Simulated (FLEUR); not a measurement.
**Ni3Ge: 5 runs along one coordinate**

System: Ni3Ge (Pm-3m, 4 atoms in the cell).
Method: Kohn-Sham DFT of a periodic cell, LDA, all-electron, spin-polarised (FLEUR MaX-R8.1 (later development tree)).

The 5 runs differ only in the geometry, by an even scaling of the cell at fixed fractional positions. The structure derives from a Materials Project entry.

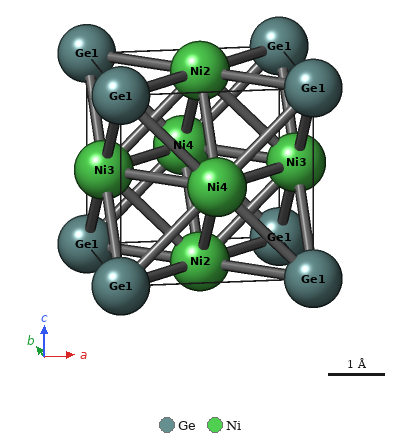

Figure 1. The structure of run 3 (ball-and-stick view of the cell of the calculation, seen slightly off an axis; atoms are numbered from 1 in the order of the input). An atom can appear more than once, as a periodic image.

### Input of run 3
```
<?xml version="1.0" encoding="UTF-8" standalone="no"?>
<fleurInput fleurInputVersion="0.39">
   <comment>
      Ni3Ge                                                                                               
   </comment>
   <calculationSetup>
      <cutoffs Kmax="4.62" Gmax="14.3" GmaxXC="14.3" numbands="0"/>
      <scfLoop itmax="60" minDistance="0.00001" maxIterBroyd="15" imix="Anderson" alpha="0.05" precondParam="0.0" spinf="2.0" sdNocoIR="T"/>
      <coreElectrons ctail="T" frcor="F" kcrel="0" coretail_lmax="0"/>
      <xcFunctional name="vwn" relativisticCorrections="F"/>
      <magnetism jspins="2"/>
      <soc l_soc="F" theta="0.0" phi="0.0" spav="F"/>
      <expertModes spex="0" secvar="F"/>
      <geometryOptimization l_f="F" forcealpha="1.0" forcemix="BFGS" epsdisp="0.00001" epsforce="0.00001"/>
      <ldaU l_linMix="F" mixParam="0.05" spinf="1.0"/>
   </calculationSetup>
   <cell>
      <bzIntegration valenceElectrons="76.0" mode="hist" fermiSmearingEnergy="0.00183747">
         <kPointListSelection listName="default-1"/>
         <!-- k-points included here -->
         <xi:include xmlns:xi="http://www.w3.org/2001/XInclude" href="kpts.xml"> </xi:include>
      </bzIntegration>
      <!-- symmetry operations included here -->
      <xi:include xmlns:xi="http://www.w3.org/2001/XInclude" href="sym.xml"> </xi:include>
      <bulkLattice scale="1.0000000000">
         <bravaisMatrix>
            <row-1>    6.6713645899973928     0.0000000000000000     0.0000000000000000</row-1>
            <row-2>    0.0000000000000000     6.6713645899973928     0.0000000000000000</row-2>
            <row-3>    0.0000000000000000     0.0000000000000000     6.6713645899973928</row-3>
         </bravaisMatrix>
      </bulkLattice>
   </cell>
   <atomSpecies>
      <species name="Germanium (Ge)" element="Ge" atomicNumber="32">
         <mtSphere radius="2.12" gridPoints="721" logIncrement="0.017"/>
         <atomicCutoffs lmax="9" lnonsphr="9"/>
         <electronConfig flipSpins="F">
            <coreConfig>(1s1/2) (2s1/2) (2p1/2) (2p3/2)</coreConfig>
            <valenceConfig>(3s1/2) (3p1/2) (3p3/2) (4s1/2) (3d3/2) (3d5/2) (4p1/2) (4p3/2)</valenceConfig>
            <stateOccupation state="(4p1/2)" spinUp="0.333333" spinDown="0.333333"/>
            <stateOccupation state="(4p3/2)" spinUp="0.666667" spinDown="0.666667"/>
         </electronConfig>
         <energyParameters s="4" p="4" d="3" f="4"/>
         <lo type="SCLO" l="0" n="3" eDeriv="0"/>
         <lo type="SCLO" l="1" n="3" eDeriv="0"/>
         <lo type="SCLO" l="1" n="3" eDeriv="1"/>
         <lo type="HELO" l="2" n="4" eDeriv="0"/>
         <lo type="HELO" l="2" n="4" eDeriv="1"/>
         <lo type="SCLO" l="3" n="4" eDeriv="2"/>
      </species>
      <species name="Nickel (Ni1.001" element="Ni" atomicNumber="28">
         <mtSphere radius="2.12" gridPoints="721" logIncrement="0.017"/>
         <atomicCutoffs lmax="9" lnonsphr="9"/>
         <electronConfig flipSpins="F">
            <coreConfig>(1s1/2) (2s1/2) (2p1/2) (2p3/2)</coreConfig>
            <valenceConfig>(3s1/2) (3p1/2) (3p3/2) (4s1/2) (3d3/2) (3d5/2)</valenceConfig>
            <stateOccupation state="(3d3/2)" spinUp="1.6" spinDown="1.6"/>
            <stateOccupation state="(3d5/2)" spinUp="2.9005" spinDown="1.8995"/>
         </electronConfig>
         <energyParameters s="4" p="4" d="3" f="4"/>
         <lo type="SCLO" l="0" n="3" eDeriv="0"/>
         <lo type="SCLO" l="1" n="3" eDeriv="0"/>
         <lo type="SCLO" l="1" n="3" eDeriv="1"/>
         <lo type="SCLO" l="2" n="3" eDeriv="2"/>
         <lo type="SCLO" l="3" n="4" eDeriv="2"/>
      </species>
   </atomSpecies>
   <atomGroups>
      <atomGroup species="Germanium (Ge)">
         <relPos label="                   1">.0000000000 .0000000000 .0000000000</relPos>
         <force calculate="T" relaxXYZ="TTT"/>
      </atomGroup>
      <atomGroup species="Nickel (Ni1.001">
         <relPos label="                   2">1.000/2.000 1.000/2.000 .0000000000</relPos>
         <relPos label="                   3">.0000000000 1.000/2.000 1.000/2.000</relPos>
         <relPos label="                   4">1.000/2.000 .0000000000 1.000/2.000</relPos>
         <force calculate="T" relaxXYZ="TTT"/>
      </atomGroup>
   </atomGroups>
   <output dos="F" band="F" slice="F">
      <checks vchk="F" cdinf="F"/>
      <bandDOS minEnergy="-.5*Htr" maxEnergy="0.5*Htr" sigma="0.015" storeEVData="T"/>
      <vacuumDOS vacdos="F" integ="F" star="F" nstars="0" locx1="0.0" locy1="0.0" locx2="0.0" locy2="0.0" nstm="0" tworkf="0.0"/>
      <unfoldingBand unfoldBand="F" supercellX="1" supercellY="1" supercellZ="1"/>
      <plotting iplot="0" polar="F">
         <plot TwoD="T" vec1="  1.0  0.0  0.0" vec2="  0.0  1.0  0.0" vec3="  0.0  0.0  1.0" zero="  0.0  0.0  0.0" file="plot"/>
      </plotting>
      <chargeDensitySlicing numkpt="0" minEigenval="0.0" maxEigenval="0.0" nnne="0" pallst="F"/>
      <specialOutput eonly="F"/>
      <moessbauerParams electricFieldGradient="T" isomerShift="T" coreHyperfine="T" valenceHyperfine="T"/>
      <magneticCircularDichroism mcd="F" energyLo="-10.0" energyUp="0.0"/>
   </output>
  <!-- We include the file relax.xml here to enable relaxations (see documentation) -->
  <xi:include xmlns:xi="http://www.w3.org/2001/XInclude" href="relax.xml"> <xi:fallback/> </xi:include>
</fleurInput>
```

Command:
```bash
inpgen -f crystal.txt -profile fastHighL; fleur_MPI
```

Run 2 has the same physical settings and fractional positions; its lattice vectors (Å) are:
```
   3.482621    0.000000    0.000000
   0.000000    3.482621    0.000000
   0.000000    0.000000    3.482621
```

### Results, with one run withheld

```tsv
run	volume per atom (Å³)	free energy per atom, from the lowest run given (meV)
1	10.340	0.00
2	10.560	?
3	11.000	4.84
4	11.440	36.82
5	11.660	59.44
```

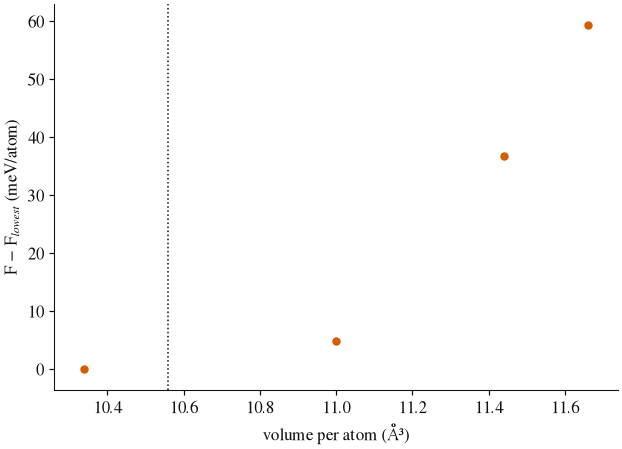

Figure 2. Free energy per atom of the runs given; the dotted line marks run 2.

Estimate the energy of run 2 from the others.

A quadratic polynomial in V^(−2/3) (the Birch–Murnaghan form), fitted to the 4 runs given, misses them by at most 0.13 meV per atom. With x = V^(−2/3) − 0.20108 Å⁻², it reads F = 9.7893 − 4879.4 x + 4.0147e+05 x² (meV per atom). At run 2 it gives −4.89 meV per atom, and the run itself gives −5.12. The fit has its minimum at 10.606 Å³ per atom, where V d²F/dV² gives 231 GPa: the bulk modulus at this level, since symmetry fixes the shape and the positions.

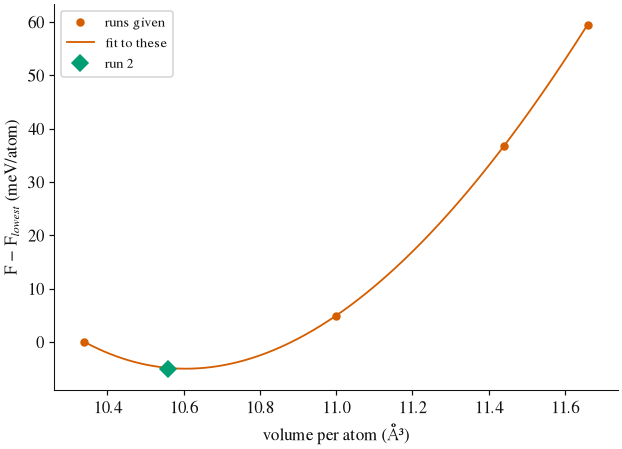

Figure 3. The fit and the withheld run.

### Output (run 2)
```
Welcome to FLEUR        (www.flapw.de)
      MaX-Release 8.1          (www.max-centre.eu)

 ========== k-point set info ==========
 Selected k-point list: default-1
 k-point list type: mesh
 8 x 8 x 8
 Number of k points: 35

 ------------Calculation Setup---------------------------
 Number of MPI-tasks      :            1
 Number of PE/node        :            1
 Number of OMP-threads    :            1
 Most efficient MPI parallelization for:
           1           5           7          35
 Additional eigenvalue parallelization possible
 Number of basis functions:          656
 Approximate size of matrices (H+S) per k-point:         0.006 GB
 --------------------------------------------------------

 Iteration:     1   Distance:      27.38623869 me/bohr^3

 Iteration:     2   Distance:      25.63100616 me/bohr^3

 Iteration:     3   Distance:      19.86315019 me/bohr^3

 Iteration:     4   Distance:       8.80102227 me/bohr^3

 Iteration:     5   Distance:       6.05808262 me/bohr^3

 Iteration:     6   Distance:       4.01970751 me/bohr^3

 Iteration:     7   Distance:       4.64862684 me/bohr^3

 Iteration:     8   Distance:       2.54457970 me/bohr^3

 Iteration:     9   Distance:       2.29829138 me/bohr^3

 Iteration:    10   Distance:       0.89370581 me/bohr^3

 Iteration:    11   Distance:       0.72579020 me/bohr^3

 Iteration:    12   Distance:       0.35410451 me/bohr^3

 Iteration:    13   Distance:       0.33256690 me/bohr^3

 Iteration:    14   Distance:       0.07986678 me/bohr^3

 Iteration:    15   Distance:       0.07551360 me/bohr^3

 Iteration:    16   Distance:       0.07382068 me/bohr^3

 Iteration:    17   Distance:       0.04531930 me/bohr^3

 Iteration:    18   Distance:       0.00914393 me/bohr^3

 Iteration:    19   Distance:       0.00366500 me/bohr^3

 Iteration:    20   Distance:       0.00746541 me/bohr^3

 Iteration:    21   Distance:       0.00101805 me/bohr^3

 Iteration:    22   Distance:       0.00075401 me/bohr^3

 Iteration:    23   Distance:       0.00048530 me/bohr^3

 Iteration:    24   Distance:       0.00007855 me/bohr^3

 Iteration:    25   Distance:       0.00001111 me/bohr^3

 Iteration:    26   Distance:       0.00000983 me/bohr^3

 ********************************************************************
 Run finished successfully
 Stop message:
   all done
 ********************************************************************
```

Time and hardware: 5 timed runs behind this (LDA equation of state; inputs of 4 atoms) took 5.6 to 7.7 min of wall time each (median 6.7 min), on one thread of Arm Neoverse V1. The hosts were shared, so the times are rough.
